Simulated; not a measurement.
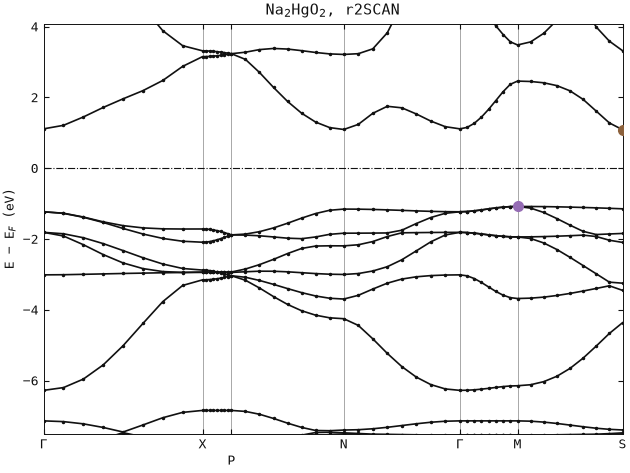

Band structure of Na₂HgO₂, space group I4/mmm (No. 139), 5 atoms in the cell, a database entry, rescaled. DFT with r2SCAN, PAW plane waves, no spin polarisation, 8×8×4 k mesh, 500 eV cutoff. Energies are counted from the Fermi level. The path runs straight from each named point to the next.

A semiconductor. The gap along this path is 2.17 eV and indirect, from the valence-band top at M to the conduction-band bottom at S; the smallest direct gap is 2.24 eV, at S. Two bands meet at the valence-band top at M: it is doubly degenerate (spin aside). The top valence band spans 0.8 eV and the lowest conduction band 2.1 eV. The direct gaps are 2.24 eV at S, 3.54 eV at M and 2.25 eV at N.

Spin-orbit coupling is left out, which matters for Hg.

The run behind this (5 atoms in its input) took 51 s of wall time on one thread (processor not recorded). The program was a development build.
